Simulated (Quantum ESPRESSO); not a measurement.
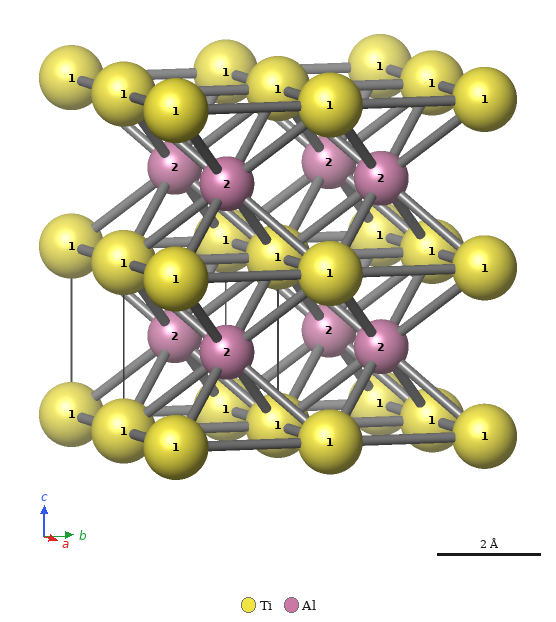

Fig. 1: The input geometry (ball-and-stick view of the cell of the calculation, set on other vectors, repeated 2 × 2 × 2, seen slightly off an axis; atoms are numbered from 1 in the order of the input). An atom can appear more than once, as a periodic image.

## Run report: TiAl, geometry relaxation (part 1 of 2)

The run: geometry relaxation of TiAl (2 atoms in the cell). Method and program: Kohn-Sham DFT of a periodic cell, PBEsol, GBRV 1.5 PBEsol, no spin polarisation (Quantum ESPRESSO 7.5).

The structure derives from a Materials Project entry.

The input:
```
&CONTROL
  calculation = 'relax'
  prefix = 'pwscf'
  outdir = './tmp'
  pseudo_dir = './pseudo'
  tprnfor = .true.
  tstress = .true.
  disk_io = 'low'
  nstep = 40
  forc_conv_thr = 0.0004
  etot_conv_thr = 1d-05
/
&SYSTEM
  ibrav = 0
  nat = 2
  ntyp = 2
  ecutwfc = 45
  ecutrho = 360
  nbnd = 13
  occupations = 'smearing'
  smearing = 'fd'
  degauss = 0.00367493
/
&ELECTRONS
  conv_thr = 4d-10
  electron_maxstep = 120
  mixing_beta = 0.5
/
&IONS
  ion_dynamics = 'bfgs'
/
ATOMIC_SPECIES
Ti    47.8670 ti_pbesol_v1.4.uspp.F.UPF
Al    26.9815 al_pbesol_v1.uspp.F.UPF
CELL_PARAMETERS angstrom
   3.3062265600    0.0000000000    0.0000000000
   0.0000000000    3.1790640000    0.0000000000
   0.0000000000    0.0000000000    3.1790640000
ATOMIC_POSITIONS angstrom
Ti     0.0000000000    0.0000000000    0.0000000000
Al     1.6531132800    1.5895320000    1.5895320000
K_POINTS automatic
8 8 8 0 0 0
```

Command:
```bash
OMP_NUM_THREADS=1 mpirun -n 2 pw.x -nk 2 -in pw.in > pw.out
```

Output:
```
This program is part of the open-source Quantum ESPRESSO suite
     for quantum simulation of materials; please cite
         "P. Giannozzi et al., J. Phys.:Condens. Matter 21 395502 (2009);
         "P. Giannozzi et al., J. Phys.:Condens. Matter 29 465901 (2017);
         "P. Giannozzi et al., J. Chem. Phys. 152 154105 (2020);
          URL
     in publications or presentations arising from this work. More details at

     Message from routine setup:
     using ibrav=0 with symmetry is DISCOURAGED, use correct ibrav instead

     K-points division:     npool     =       2
     Subspace diagonalization in iterative solution of the eigenvalue problem:
     a serial algorithm will be used

     G-vector sticks info
     --------------------
     sticks:   dense  smooth     PW     G-vecs:    dense   smooth      PW
     Sum        1073     535    177                26037     9215    1663

     Using Slab Decomposition

     bravais-lattice index     =            0
     lattice parameter (alat)  =       6.2479  a.u.
     unit-cell volume          =     225.4902 (a.u.)^3
     number of atoms/cell      =            2
     number of atomic types    =            2
     number of electrons       =        15.00
     number of Kohn-Sham states=           13
     kinetic-energy cutoff     =      45.0000  Ry
     charge density cutoff     =     360.0000  Ry
     scf convergence threshold =      4.0E-10
     mixing beta               =       0.5000
     number of iterations used =            8  plain     mixing
     energy convergence thresh.=      1.0E-05
     force convergence thresh. =      4.0E-04
     Exchange-correlation= SLA  PW   PSX  PSC
                           (   1   4  10   8   0   0   0)
     nstep                     =           40

     celldm(1)=   6.247863  celldm(2)=   0.000000  celldm(3)=   0.000000
     celldm(4)=   0.000000  celldm(5)=   0.000000  celldm(6)=   0.000000

     crystal axes: (cart. coord. in units of alat)
               a(1) = (   1.000000   0.000000   0.000000 )
               a(2) = (   0.000000   0.961538   0.000000 )
               a(3) = (   0.000000   0.000000   0.961538 )

     reciprocal axes: (cart. coord. in units 2 pi/alat)
               b(1) = (  1.000000  0.000000  0.000000 )
               b(2) = (  0.000000  1.040000  0.000000 )
               b(3) = (  0.000000  0.000000  1.040000 )

     PseudoPot. # 1 for Ti read from file:
     ti_pbesol_v1.4.uspp.F.UPF
     Pseudo is Ultrasoft + core correction, Zval = 12.0
     Generated by new atomic code, or converted to UPF format
     Using radial grid of  851 points,  6 beta functions with:
                l(1) =   0
                l(2) =   0
                l(3) =   1
                l(4) =   1
                l(5) =   2
                l(6) =   2
     Q(r) pseudized with  6 coefficients,  rinner =    1.000   1.000   1.000
                                                       1.000   1.000

     PseudoPot. # 2 for Al read from file:
     al_pbesol_v1.uspp.F.UPF
     Pseudo is Ultrasoft + core correction, Zval =  3.0
     Generated by new atomic code, or converted to UPF format
     Using radial grid of  893 points,  3 beta functions with:
                l(1) =   0
                l(2) =   1
                l(3) =   2
     Q(r) pseudized with  8 coefficients,  rinner =    0.900   0.900   0.900
                                                       0.900   0.900

     atomic species   valence    mass     pseudopotential
     Ti               12.00    47.86700     Ti( 1.00)
     Al                3.00    26.98150     Al( 1.00)

     16 Sym. Ops., with inversion, found

   Cartesian axes

     site n.     atom                  positions (alat units)
         1        Ti     tau(   1) = (   0.0000000   0.0000000   0.0000000  )
         2        Al     tau(   2) = (   0.5000000   0.4807692   0.4807692  )

     number of k points=    75  Fermi-Dirac smearing, width (Ry)=  0.0037
                       cart. coord. in units 2pi/alat
        k(    1) = (   0.0000000   0.0000000   0.0000000), wk =   0.0039062
        k(    2) = (   0.0000000   0.0000000   0.1300000), wk =   0.0156250
        k(    3) = (   0.0000000   0.0000000   0.2600000), wk =   0.0156250
        k(    4) = (   0.0000000   0.0000000   0.3900000), wk =   0.0156250
        k(    5) = (   0.0000000   0.0000000  -0.5200000), wk =   0.0078125
        k(    6) = (   0.0000000   0.1300000   0.1300000), wk =   0.0156250
        k(    7) = (   0.0000000   0.1300000   0.2600000), wk =   0.0312500
        k(    8) = (   0.0000000   0.1300000   0.3900000), wk =   0.0312500
        k(    9) = (   0.0000000   0.1300000  -0.5200000), wk =   0.0156250
        k(   10) = (   0.0000000   0.2600000   0.2600000), wk =   0.0156250
        k(   11) = (   0.0000000   0.2600000   0.3900000), wk =   0.0312500
        k(   12) = (   0.0000000   0.2600000  -0.5200000), wk =   0.0156250
        k(   13) = (   0.0000000   0.3900000   0.3900000), wk =   0.0156250
        k(   14) = (   0.0000000   0.3900000  -0.5200000), wk =   0.0156250
        k(   15) = (   0.0000000  -0.5200000  -0.5200000), wk =   0.0039062
        k(   16) = (   0.1250000   0.0000000   0.0000000), wk =   0.0078125
        k(   17) = (   0.1250000   0.0000000   0.1300000), wk =   0.0312500
        k(   18) = (   0.1250000   0.0000000   0.2600000), wk =   0.0312500
        k(   19) = (   0.1250000   0.0000000   0.3900000), wk =   0.0312500
        k(   20) = (   0.1250000   0.0000000  -0.5200000), wk =   0.0156250
        k(   21) = (   0.1250000   0.1300000   0.1300000), wk =   0.0312500
        k(   22) = (   0.1250000   0.1300000   0.2600000), wk =   0.0625000
        k(   23) = (   0.1250000   0.1300000   0.3900000), wk =   0.0625000
        k(   24) = (   0.1250000   0.1300000  -0.5200000), wk =   0.0312500
        k(   25) = (   0.1250000   0.2600000   0.2600000), wk =   0.0312500
        k(   26) = (   0.1250000   0.2600000   0.3900000), wk =   0.0625000
        k(   27) = (   0.1250000   0.2600000  -0.5200000), wk =   0.0312500
        k(   28) = (   0.1250000   0.3900000   0.3900000), wk =   0.0312500
        k(   29) = (   0.1250000   0.3900000  -0.5200000), wk =   0.0312500
        k(   30) = (   0.1250000  -0.5200000  -0.5200000), wk =   0.0078125
        k(   31) = (   0.2500000   0.0000000   0.0000000), wk =   0.0078125
        k(   32) = (   0.2500000   0.0000000   0.1300000), wk =   0.0312500
        k(   33) = (   0.2500000   0.0000000   0.2600000), wk =   0.0312500
        k(   34) = (   0.2500000   0.0000000   0.3900000), wk =   0.0312500
        k(   35) = (   0.2500000   0.0000000  -0.5200000), wk =   0.0156250
        k(   36) = (   0.2500000   0.1300000   0.1300000), wk =   0.0312500
        k(   37) = (   0.2500000   0.1300000   0.2600000), wk =   0.0625000
        k(   38) = (   0.2500000   0.1300000   0.3900000), wk =   0.0625000
        k(   39) = (   0.2500000   0.1300000  -0.5200000), wk =   0.0312500
        k(   40) = (   0.2500000   0.2600000   0.2600000), wk =   0.0312500
        k(   41) = (   0.2500000   0.2600000   0.3900000), wk =   0.0625000
        k(   42) = (   0.2500000   0.2600000  -0.5200000), wk =   0.0312500
        k(   43) = (   0.2500000   0.3900000   0.3900000), wk =   0.0312500
        k(   44) = (   0.2500000   0.3900000  -0.5200000), wk =   0.0312500
        k(   45) = (   0.2500000  -0.5200000  -0.5200000), wk =   0.0078125
        k(   46) = (   0.3750000   0.0000000   0.0000000), wk =   0.0078125
        k(   47) = (   0.3750000   0.0000000   0.1300000), wk =   0.0312500
        k(   48) = (   0.3750000   0.0000000   0.2600000), wk =   0.0312500
        k(   49) = (   0.3750000   0.0000000   0.3900000), wk =   0.0312500
        k(   50) = (   0.3750000   0.0000000  -0.5200000), wk =   0.0156250
        k(   51) = (   0.3750000   0.1300000   0.1300000), wk =   0.0312500
        k(   52) = (   0.3750000   0.1300000   0.2600000), wk =   0.0625000
        k(   53) = (   0.3750000   0.1300000   0.3900000), wk =   0.0625000
        k(   54) = (   0.3750000   0.1300000  -0.5200000), wk =   0.0312500
        k(   55) = (   0.3750000   0.2600000   0.2600000), wk =   0.0312500
        k(   56) = (   0.3750000   0.2600000   0.3900000), wk =   0.0625000
        k(   57) = (   0.3750000   0.2600000  -0.5200000), wk =   0.0312500
        k(   58) = (   0.3750000   0.3900000   0.3900000), wk =   0.0312500
        k(   59) = (   0.3750000   0.3900000  -0.5200000), wk =   0.0312500
        k(   60) = (   0.3750000  -0.5200000  -0.5200000), wk =   0.0078125
        k(   61) = (  -0.5000000   0.0000000   0.0000000), wk =   0.0039062
        k(   62) = (  -0.5000000   0.0000000   0.1300000), wk =   0.0156250
        k(   63) = (  -0.5000000   0.0000000   0.2600000), wk =   0.0156250
        k(   64) = (  -0.5000000   0.0000000   0.3900000), wk =   0.0156250
        k(   65) = (  -0.5000000   0.0000000  -0.5200000), wk =   0.0078125
        k(   66) = (  -0.5000000   0.1300000   0.1300000), wk =   0.0156250
        k(   67) = (  -0.5000000   0.1300000   0.2600000), wk =   0.0312500
        k(   68) = (  -0.5000000   0.1300000   0.3900000), wk =   0.0312500
        k(   69) = (  -0.5000000   0.1300000  -0.5200000), wk =   0.0156250
        k(   70) = (  -0.5000000   0.2600000   0.2600000), wk =   0.0156250
        k(   71) = (  -0.5000000   0.2600000   0.3900000), wk =   0.0312500
        k(   72) = (  -0.5000000   0.2600000  -0.5200000), wk =   0.0156250
        k(   73) = (  -0.5000000   0.3900000   0.3900000), wk =   0.0156250
        k(   74) = (  -0.5000000   0.3900000  -0.5200000), wk =   0.0156250
        k(   75) = (  -0.5000000  -0.5200000  -0.5200000), wk =   0.0039062

     Dense  grid:    26037 G-vectors     FFT dimensions: (  40,  40,  40)

     Smooth grid:     9215 G-vectors     FFT dimensions: (  27,  25,  25)

     Check: negative core charge=   -0.000007

     Initial potential from superposition of free atoms

     starting charge      13.9976, renormalised to      15.0000

     negative rho (up, down):  7.704E-04 0.000E+00
     Starting wfcs are   14 randomized atomic wfcs

     Self-consistent Calculation

     iteration #  1     ecut=    45.00 Ry     beta= 0.50
     Davidson diagonalization with overlap
     ethr =  1.00E-02,  avg # of iterations =  3.6

     negative rho (up, down):  1.079E-03 0.000E+00

     total energy              =    -125.62297172 Ry
     estimated scf accuracy    <       0.58411610 Ry

     iteration #  2     ecut=    45.00 Ry     beta= 0.50
     Davidson diagonalization with overlap
     ethr =  3.89E-03,  avg # of iterations =  2.9

     negative rho (up, down):  6.467E-04 0.000E+00

     total energy              =    -125.75238524 Ry
     estimated scf accuracy    <       0.47802399 Ry

     iteration #  3     ecut=    45.00 Ry     beta= 0.50
     Davidson diagonalization with overlap
     ethr =  3.19E-03,  avg # of iterations =  1.8

     negative rho (up, down):  5.529E-04 0.000E+00

     total energy              =    -125.84457777 Ry
     estimated scf accuracy    <       0.00773015 Ry

     iteration #  4     ecut=    45.00 Ry     beta= 0.50
     Davidson diagonalization with overlap
     ethr =  5.15E-05,  avg # of iterations =  2.9

     negative rho (up, down):  5.574E-04 0.000E+00

     total energy              =    -125.84712444 Ry
     estimated scf accuracy    <       0.00109847 Ry

     iteration #  5     ecut=    45.00 Ry     beta= 0.50
     Davidson diagonalization with overlap
     ethr =  7.32E-06,  avg # of iterations =  3.2

     negative rho (up, down):  5.410E-04 0.000E+00

     total energy              =    -125.84734728 Ry
     estimated scf accuracy    <       0.00008875 Ry

     iteration #  6     ecut=    45.00 Ry     beta= 0.50
     Davidson diagonalization with overlap
     ethr =  5.92E-07,  avg # of iterations =  2.3

     negative rho (up, down):  5.415E-04 0.000E+00

     total energy              =    -125.84736918 Ry
     estimated scf accuracy    <       0.00004463 Ry

     iteration #  7     ecut=    45.00 Ry     beta= 0.50
     Davidson diagonalization with overlap
     ethr =  2.98E-07,  avg # of iterations =  1.6

     negative rho (up, down):  5.416E-04 0.000E+00

     total energy              =    -125.84737512 Ry
     estimated scf accuracy    <       0.00000061 Ry

     iteration #  8     ecut=    45.00 Ry     beta= 0.50
     Davidson diagonalization with overlap
     ethr =  4.06E-09,  avg # of iterations =  3.1

     negative rho (up, down):  5.416E-04 0.000E+00

     total energy              =    -125.84737537 Ry
     estimated scf accuracy    <       0.00000003 Ry

     iteration #  9     ecut=    45.00 Ry     beta= 0.50
     Davidson diagonalization with overlap
     ethr =  2.07E-10,  avg # of iterations =  1.9

     negative rho (up, down):  5.416E-04 0.000E+00

     total energy              =    -125.84737537 Ry
     estimated scf accuracy    <       0.00000001 Ry

     iteration # 10     ecut=    45.00 Ry     beta= 0.50
     Davidson diagonalization with overlap
     ethr =  7.71E-11,  avg # of iterations =  1.5

     negative rho (up, down):  5.416E-04 0.000E+00

     total energy              =    -125.84737537 Ry
     estimated scf accuracy    <          1.0E-09 Ry

     iteration # 11     ecut=    45.00 Ry     beta= 0.50
     Davidson diagonalization with overlap
     ethr =  6.75E-12,  avg # of iterations =  2.7

     negative rho (up, down):  5.416E-04 0.000E+00

     End of self-consistent calculation

          k = 0.0000 0.0000 0.0000 (  1181 PWs)   bands (ev):

   -45.8977 -22.2336 -22.1887 -22.1887   1.7166   9.4418   9.5333  12.4849
    12.4849  12.6612  14.3631  15.3858  15.3858

          k = 0.0000 0.0000 0.1300 (  1165 PWs)   bands (ev):

   -45.8955 -22.2312 -22.2138 -22.1864   1.9637   9.3760   9.5793  12.0179
    12.3123  12.5147  14.4428  15.0073  15.9107

          k = 0.0000 0.0000 0.2600 (  1151 PWs)   bands (ev):

   -45.8903 -22.2739 -22.2255 -22.1811   2.6852   8.6261   9.8629  11.3257
    11.7117  12.5882  13.5604  16.2574  17.0663

          k = 0.0000 0.0000 0.3900 (  1153 PWs)   bands (ev):

   -45.8850 -22.3335 -22.2198 -22.1757   3.8194   7.1196  10.1943  10.8411
    11.2632  12.6635  13.6297  17.6480  17.7452

          k = 0.0000 0.0000-0.5200 (  1160 PWs)   bands (ev):

   -45.8828 -22.3580 -22.2175 -22.1735   4.9758   5.7660  10.3485  10.6707
    11.1023  12.6953  13.8218  17.3081  19.6096

          k = 0.0000 0.1300 0.1300 (  1141 PWs)   bands (ev):

   -45.8934 -22.2289 -22.2126 -22.2101   2.2062   9.4444   9.5241  11.8965
    11.9090  12.3036  14.6995  15.1081  15.5422

          k = 0.0000 0.1300 0.2600 (  1146 PWs)   bands (ev):

   -45.8881 -22.2711 -22.2232 -22.2055   2.9131   8.7637   9.7884  11.3685
    11.3764  12.3048  13.7995  15.8802  16.6783

          k = 0.0000 0.1300 0.3900 (  1155 PWs)   bands (ev):

   -45.8829 -22.3303 -22.2176 -22.1997   4.0178   7.2924  10.1723  10.9182
    11.0218  12.3963  13.6705  16.8443  18.0590

          k = 0.0000 0.1300-0.5200 (  1162 PWs)   bands (ev):

   -45.8807 -22.3546 -22.2152 -22.1973   5.0947   6.0233  10.4446  10.7548
    10.7725  12.4387  13.7984  17.2106  19.4589

          k = 0.0000 0.2600 0.2600 (  1141 PWs)   bands (ev):

   -45.8830 -22.2666 -22.2618 -22.2177   3.5717   9.0294   9.2184  11.0513
    11.3775  11.8823  13.8983  15.0842  17.5861

          k = 0.0000 0.2600 0.3900 (  1147 PWs)   bands (ev):
```

Run time: the PBEsol relaxation behind this (2 atoms in its input) took 8.8 s (wall time) on 2 MPI ranks of Intel Xeon Platinum 8488C (Sapphire Rapids). The host was shared with other jobs, which can slow a run.
